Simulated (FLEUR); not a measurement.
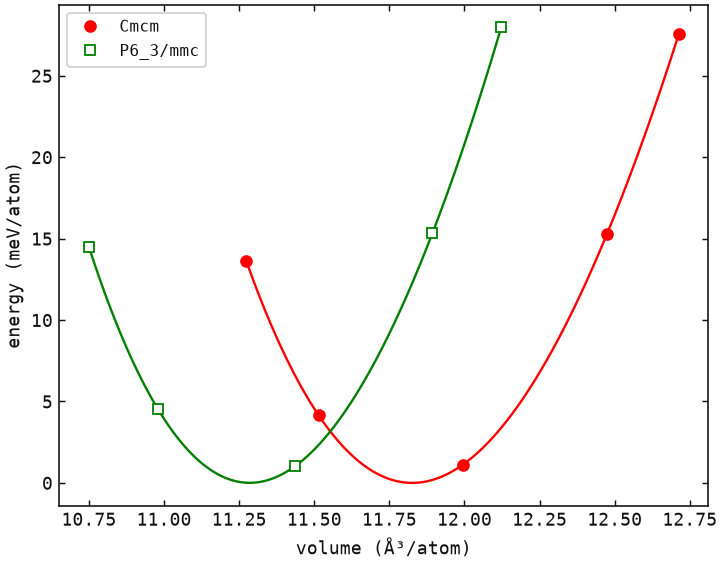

Figure. Energy against volume, with one curve for each structure, for Cu. Each energy curve has its own zero, so the curves don't rank the structures.

Settings that differ: Cmcm: k mesh 11×11×11; P6_3/mmc: k mesh 12×12×7.

The fitted equilibrium volumes, smallest first, are P6_3/mmc 11.285, Cmcm 11.826 Å³/atom. The fitted bulk moduli, smallest first, are Cmcm 153.6, P6_3/mmc 166.2 GPa.

Calculation (FLEUR MaX-R8.1 (later development tree)): all-electron LAPW DFT, no spin polarisation; energies at scaled volumes of the given cell, shape and fractions fixed, counted from the fit's minimum, third-order Birch-Murnaghan fit. Level: SCAN.

- occupations: Fermi–Dirac
- smearing width: 0.05 eV
- potentials: all electron

Note: the atomic fractions, and in a volume scan the shape, are frozen while scaling, which makes layered, chain and framework solids too stiff.
